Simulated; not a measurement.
ZrS

```cif
data_structure
_symmetry_space_group_name_H-M 'P 1'
_symmetry_Int_Tables_number 1
_cell_length_a 3.6165
_cell_length_b 3.6165
_cell_length_c 5.1776
_cell_angle_alpha 90.000
_cell_angle_beta 90.000
_cell_angle_gamma 90.000
_cell_volume 67.72
loop_
_atom_site_label
_atom_site_type_symbol
_atom_site_fract_x
_atom_site_fract_y
_atom_site_fract_z
_atom_site_occupancy
Zr1 Zr 0.00000 0.00000 0.00000 1
Zr2 Zr 0.50000 0.50000 0.50000 1
S1 S 0.50000 0.50000 0.00000 1
S2 S 0.00000 0.00000 0.50000 1
```

Space group I4/mmm; changed on purpose from its base cell (biaxial strain in the a-b plane, c and atoms relaxed: -1.0 %); computed pressure about 3 GPa in this cell.

These are results of DFT PBEsol, scalar-relativistic, plane waves, PAW, not measurements.

Q: What can the converged valence pseudo-density and electron localisation function tell about the bonding?

A: Zr–S (2.56 Å): ρ at the midpoint is about 0.38 e/Å³; the ELF peaks at about 0.85 in the valence shell of S, 0.8 Å from its nucleus, and is about 0.25 at the midpoint: no shared electron pair shows on this line.

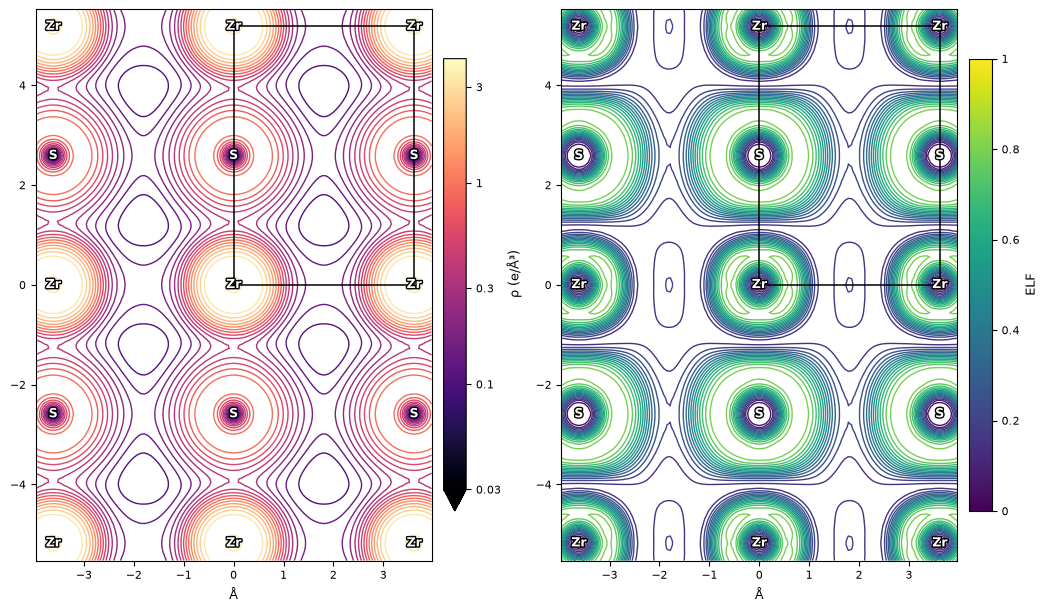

Computed valence pseudo-density and electron localisation function on the (100) plane of the conventional cell, in this order. 

In a PAW calculation such maps are meaningful between the atoms, not at the nuclei.

Run time: the PBEsol cell relaxation behind this (4 atoms in its input) needed 94 s of wall time on one thread of Arm Neoverse V1, with a peak memory of 0.57 GiB. The command was `dft run input.yaml --threads 1 --pin off --max-ram 2560MiB --backend cpu --events-out ev --progress --plain --runs-dir out`. The host was shared, so the time is rough. The program was a development build.
